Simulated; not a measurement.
LaZr$_{7}$O$_{16}$ (cell with a defect)

The calculation's input:

```
crystal:
  lattice:
    - [4.2511900313, 0.0, 5.2149601458]
    - [-5.128211473, 5.2112568211, 0.0073775734]
    - [-5.128211473, -5.2112568211, 0.0073775734]
  atoms:
    - { symbol: La, position: [0.7906129408, 0.0122793714, 0.0555229103], spin: 0.125 }
    - { symbol: Zr, position: [0.7906129408, 0.5122793714, 0.5555229103] }
    - { symbol: Zr, position: [0.2906129408, 0.5555229103, 0.0122793714] }
    - { symbol: Zr, position: [0.2906129408, 0.0555229103, 0.5122793714] }
    - { symbol: Zr, position: [0.7093870592, 0.9444770897, 0.4877206286] }
    - { symbol: Zr, position: [0.7093870592, 0.4444770897, 0.9877206286] }
    - { symbol: Zr, position: [0.2093870592, 0.4877206286, 0.4444770897] }
    - { symbol: Zr, position: [0.2093870592, 0.9877206286, 0.9444770897] }
    - { symbol: O, position: [0.8412524452, 0.967330035, 0.803896184], spin: 0.125 }
    - { symbol: O, position: [0.8412524452, 0.467330035, 0.303896184] }
    - { symbol: O, position: [0.3412524452, 0.803896184, 0.467330035] }
    - { symbol: O, position: [0.3412524452, 0.303896184, 0.967330035] }
    - { symbol: O, position: [0.0203441975, 0.3633429517, 0.10561586], spin: 0.125 }
    - { symbol: O, position: [0.0203441975, 0.8633429517, 0.60561586] }
    - { symbol: O, position: [0.4796558025, 0.89438414, 0.1366570483], spin: 0.125 }
    - { symbol: O, position: [0.4796558025, 0.39438414, 0.6366570483] }
    - { symbol: O, position: [0.5203441975, 0.60561586, 0.3633429517] }
    - { symbol: O, position: [0.5203441975, 0.10561586, 0.8633429517], spin: 0.125 }
    - { symbol: O, position: [0.9796558025, 0.1366570483, 0.39438414], spin: 0.125 }
    - { symbol: O, position: [0.9796558025, 0.6366570483, 0.89438414] }
    - { symbol: O, position: [0.6587475548, 0.696103816, 0.032669965], spin: 0.125 }
    - { symbol: O, position: [0.6587475548, 0.196103816, 0.532669965] }
    - { symbol: O, position: [0.1587475548, 0.532669965, 0.696103816] }
    - { symbol: O, position: [0.1587475548, 0.032669965, 0.196103816], spin: 0.125 }
  host:
    lattice:
      - [5.128211473, 0.0, -0.0073775734]
      - [0.0, 5.2112568211, 0.0]
      - [-0.8770214417, 0.0, 5.2223377191]
    atoms:
      - { symbol: Zr, position: [0.7228106591, 0.9567564611, 0.7906129408] }
      - { symbol: Zr, position: [0.7228106591, 0.5432435389, 0.2906129408] }
      - { symbol: Zr, position: [0.2771893409, 0.4567564611, 0.7093870592] }
      - { symbol: Zr, position: [0.2771893409, 0.0432435389, 0.2093870592] }
      - { symbol: O, position: [0.0700262262, 0.163433851, 0.8412524452] }
      - { symbol: O, position: [0.0700262262, 0.336566149, 0.3412524452] }
      - { symbol: O, position: [0.5513853858, 0.2577270916, 0.0203441975] }
      - { symbol: O, position: [0.4486146142, 0.7577270916, 0.4796558025] }
      - { symbol: O, position: [0.5513853858, 0.2422729084, 0.5203441975] }
      - { symbol: O, position: [0.4486146142, 0.7422729084, 0.9796558025] }
      - { symbol: O, position: [0.9299737738, 0.663433851, 0.6587475548] }
      - { symbol: O, position: [0.9299737738, 0.836566149, 0.1587475548] }
basis:
  ecutwfc: 420
  xc_grid: 2
kpoints:
  mp_grid: { grid: [2, 2, 2], shift: [0.5, 0.5, 0.5] }
hamiltonian:
  xc: pbesol
scf:
  occupations: { method: gaussian, width: 0.02 }
  lower_state_search: "off"
output:
  forces: true
  stress: false
  eigenvalues: true
  populations: true
  charged_corrections:
    defect_position: [0.79061294, 0.01227937, 0.05552291]
    epsilon: [[23.2215, 0.0, 1.1992], [0.0, 21.386, 0.0], [1.1992, 0.0, 17.0449]]
  write_density: true
  write_potential: true
  elf: true
  volumetric_format: npy
magnetization:
  spin_polarized: true
relax:
  adjacent_minimum: "off"
  f_tol: 0.03
  max_steps: 40
```

Command:

```sh
dft run input.yaml --threads 8 --pin off --max-ram 16384MiB --backend cpu --events-out ev --progress --plain --runs-dir out
```

The fields are those of the run's last geometry, not of the input's.

Spin-polarised.

These are results of DFT PBEsol, scalar-relativistic, plane waves, PAW, not measurements.

Core electrons are frozen (PAW), and the valence fields are smoothed inside the atomic spheres.

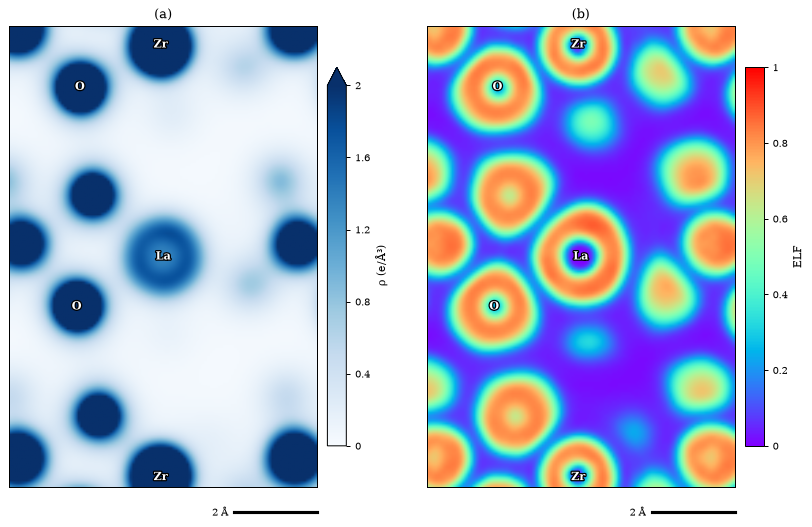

Figure 1. (a) valence pseudo-density; (b) electron localisation function on the (011) plane of the calculation cell.

> Read the bonding off the picture.

- The section cuts through La, Zr and O sites.
- Atoms just off the plane (Zr, 0.4 Å away and O, 0.3 Å away) can leave unmarked features too.
- Zr–O (2.20 Å): the density is about 0.54 e/Å³ at the midpoint; the ELF peaks at about 0.85 in the valence shell of O, 0.6 Å from its nucleus, and drops to about 0.20 between the two atoms: no localised pair shows between them.
- Between the atoms the lowest density in this plane is 0.02 e/Å³.
- The features right at La and Zr lie inside the PAW spheres, where the map follows smoothed inner orbitals and isn't to be read closely.

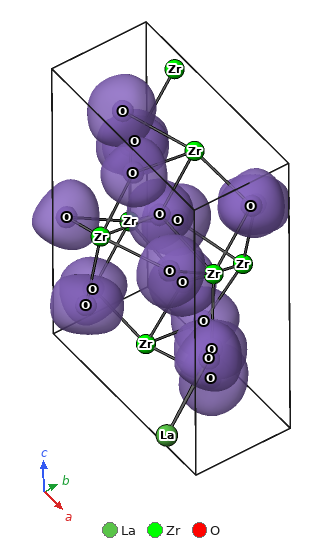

Figure 2. Isosurface of the ELF at 0.6 (purple), seen slightly off an axis. Only the valence region is drawn (cores and ρ < 0.01 e/Å³ removed). Sticks mark near contacts.

> Where are the electrons localised?

The surface consists of 16 regions wrapped around O (the valence shell of each), counted in one cell of 24 atoms. Regions shared between cells count once.


Zr–O (1.95 Å): the ELF peaks at about 0.80 in the valence shell of O, 0.6 Å from its nucleus, and drops to about 0.30 between the two atoms: no localised pair shows between them. La–O (2.23 Å): the ELF is about 0.35 at the midpoint: a largely ionic contact.

Timing: the PBEsol relaxation behind this (24 atoms in its input) took 65 s on 8 threads of Arm Neoverse V2, with a peak memory of 1.5 GiB. The machine was shared with other jobs. The program was a development build.
